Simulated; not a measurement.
# A point defect in HfSiO4: what the electrons do

Supercell: a = 6.57 Å, b = 6.57 Å, c = 11.93 Å, α = 90.00°, β = 90.00°, γ = 90.00°.

These are results of DFT PBE, scalar-relativistic, plane waves, PAW, not measurements.

Core electrons are frozen (PAW), so the maps are meaningful between the atoms, not at the nuclei.

Part 1: The defect

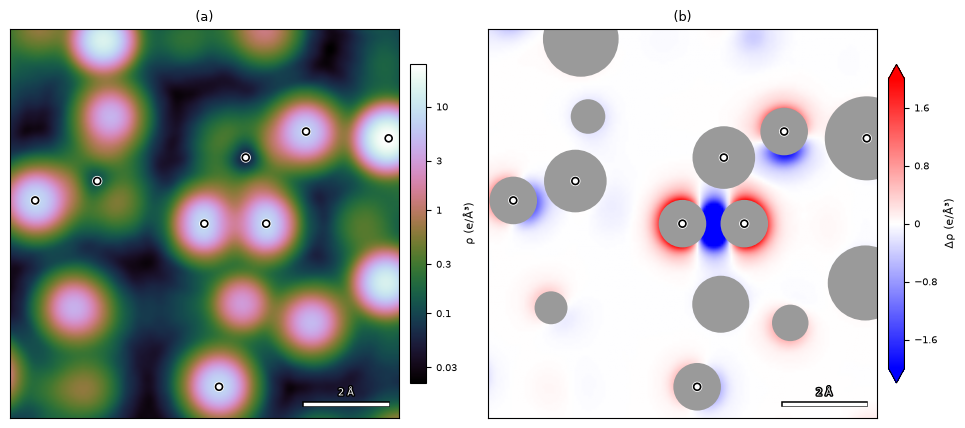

A point defect in HfSiO4, in a 48-site supercell (relaxed): (a) valence pseudo-density and (b) its difference from the perfect crystal, on a plane through the defect site (centre) and two of its neighbours; periodic copies of the defect may show near the edges. Circles mark nuclei; grey discs cover the cores in (b).

Host space group I4_1/amd; k mesh 2×2×1, Gaussian smearing of 0.05 eV; spin-polarised. Periodic copies of the defect are only 6.6 Å apart, so its states may overlap. The defect started at one place with small seeded moments; other sites and spin states weren't tried.

Q: Which defect is it: interstitial O, a silicon vacancy or interstitial H?

A: Interstitial O: the cell holds an extra atom off the host sites. Counted by group (filled d shells left out), the cell holds 6 valence electrons more than the perfect one, and no moment.

Part 2: States near the Fermi level

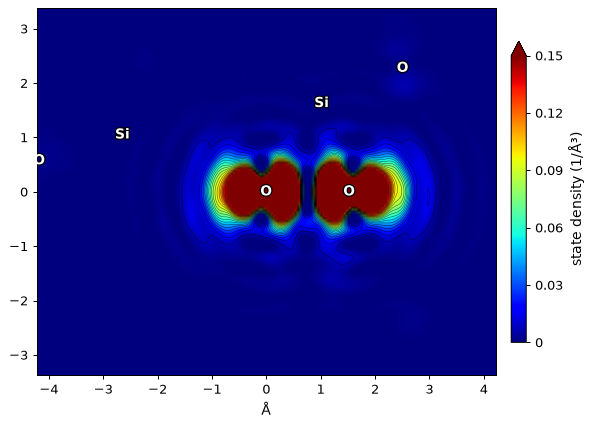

Interstitial O in HfSiO4 (48-site supercell, relaxed). Density of the Kohn–Sham states between +1.86 and +2.12 eV from the Fermi level (set midway between the highest filled and lowest empty level), scaled to one electron: a map on a plane through the defect site (centre) and two of its neighbours; periodic copies of the defect may show near the edges.

Q: Describe this state.

A: The summed density of these states is localised: over 95 % of it stands above the even share that like atoms far from the site hold, and about 85 % lies on the two atoms within 1.8 Å of the site, out of 49. The largest shares are on the O atom at the site (45 %) and one O atom 1.5 Å from the site (45 %).
- Shares are sums over atomic cells sized by the Bader volumes.
- Projected on a minimal set of atomic orbitals, a measure other than the cells, its character is O 2p (90 %).
- The window holds 2 spin-orbitals, empty.
- The perfect supercell's gap on this k mesh is 5.5 eV (semilocal functionals narrow gaps, and a coarse mesh can miss the band edges).

Part 3: Changing the charge

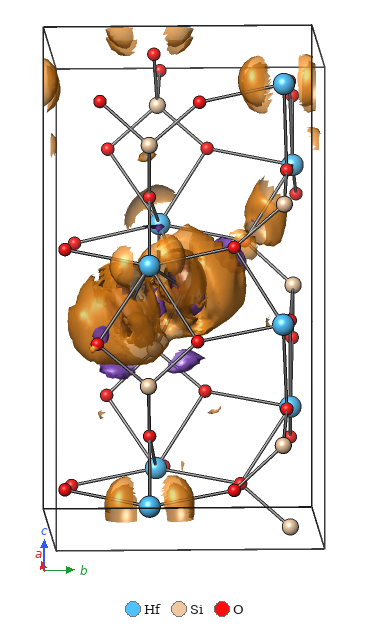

*Interstitial O in HfSiO4 (48-site supercell, charge −1 at the neutral defect's positions). Change of density from the neutral defect, for each electron added, positive where density is gained: orange surfaces at +0.008 and purple ones at −0.008 1/Å³, in the supercell (defect at the centre) seen at an oblique angle (the regions close to the nuclei are left out). Cores are masked to 1.0 Å (Hf), 0.8 Å (Si) and 0.6 Å (O).*

Host space group I4_1/amd; k mesh 2×2×1, Gaussian smearing of 0.05 eV; spin-polarised; the charge is compensated by a uniform background, with no correction for the cell's size. The O atom has relaxed 1.1 Å away from where it was put; distances are from its end position. Periodic copies of the defect are only 6.6 Å apart, so its states may overlap. The defect started at one place with small seeded moments; other sites and spin states weren't tried.

Q: Where does the charge come from or go?

A: The map is the change of the whole density, so it holds the host's screening as well as the carrier: about 15 % of it stands above the even share that like atoms far from the site hold, and about 25 % lies on the two atoms within 1.8 Å of the site, out of 49. The largest shares are on one O atom 1.5 Å from the site (15 %) and the O atom at the site (15 %). Shares are sums over atomic cells sized by the Bader volumes. The moment goes from 0.0 to 0.7 μB; a value that isn't whole means levels partly filled under the smearing. The charged cell has no gap at its Fermi level and the moment changes by less than the charge: the charge is exchanged largely with partly filled bands or levels, so in this small cell it isn't a clean charge state of the defect, whatever the isolated defect does.

Time and hardware: 5 timed runs behind this (inputs of 48 to 49 atoms) took 9.1 s to 10 min of wall time each (median 3.5 min), on 4 threads of Arm Neoverse V1. Launch command: `dft run input.yaml --threads 4 --pin off --max-ram 10240MiB --backend cpu --events-out ev --progress --plain --runs-dir out`. The machines were shared, and the program was a development build.
